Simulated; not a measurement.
System: MoP, space group P-6m2 (No. 187).

Starting cell:
```xyz
2
Lattice="3.2230 0.0000 0.0000 -1.6115 2.7912 0.0000 0.0000 0.0000 3.1910" Properties=species:S:1:pos:R:3 pbc="T T T"
Mo    0.0000    0.0000    0.0000
P     0.0000    1.8608    1.5955
```

Method: volume and cell lengths of one structure relaxed by several density functionals; plane waves with PAW datasets, Γ-centred k mesh. All runs: no spin polarisation.

- occupations: Gaussian
- smearing width: 0.1 eV

The space group named is that of the starting cell.

Describe the result: the volume by functional. The cases: PBE+D3(BJ); PBEsol; PBE.

PBE+D3(BJ) gives 14.067 Å³/atom, PBEsol 14.129 Å³/atom and PBE 14.534 Å³/atom.

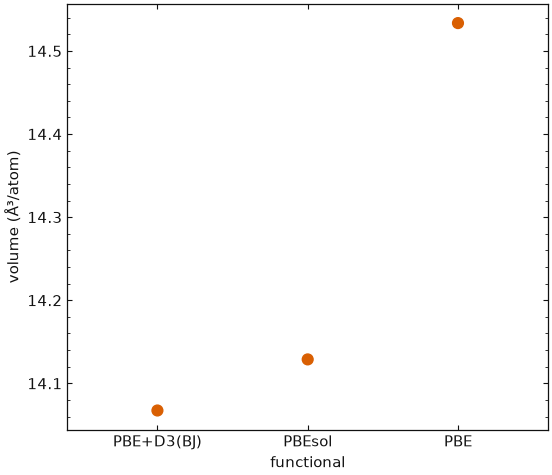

Time and hardware: 3 of the runs behind this (inputs of 2 atoms) took 40 to 64 s of wall time each, on one thread of Arm Neoverse V1 or Arm Neoverse V2. The hosts were shared with other jobs. The program was a development build.
